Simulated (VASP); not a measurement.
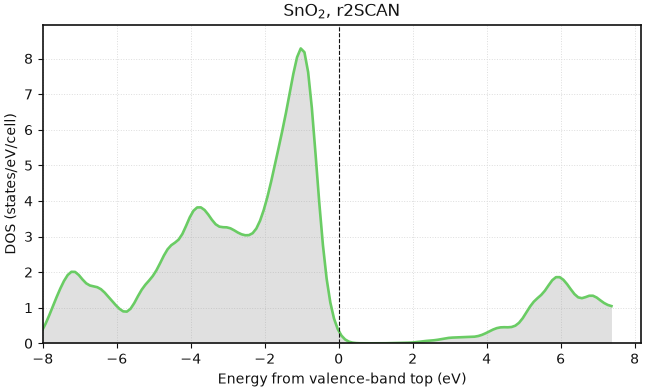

Density of states. Energies are counted from the top of the valence band. The DOS curve is built from the levels of the k mesh with Gaussians 0.55 eV wide, which also blur the band edges; ripples of that width can come from the mesh.

The material is rutile-type SnO₂, space group P4_2/mnm (No. 136), 6 atoms in the cell; a = 4.771 Å, c = 3.217 Å (tetragonal axes).

Method: r2SCAN, VASP PAW PBE potentials, release 64 (Sn_d, O), no spin polarisation, no spin-orbit coupling, 6×6×8 k mesh, 520 eV cutoff (VASP 6.6.1).

Metal or insulator, going by the density of states?

There is a gap; over the k points computed it is 1.68 eV (direct to within 0.02 eV).

Where is the tallest peak of the filled states in the window?

Within the window shown, the tallest peak of the filled states lies 1.0 eV under the valence-band top, at about 8.3 states per eV and cell.

The PAW data sets were made with another functional. LDA, GGA and most meta-GGA functionals understate gaps. The cell was relaxed beforehand with PBEsol.

Timing: the r2SCAN band structure behind this (6 atoms in its input) took 3.5 min of wall time on 2 MPI ranks of Intel Xeon 6975P-C (Granite Rapids). Command: `mpirun -np 2 vasp_std > vasp.out`. The host was shared with other jobs.
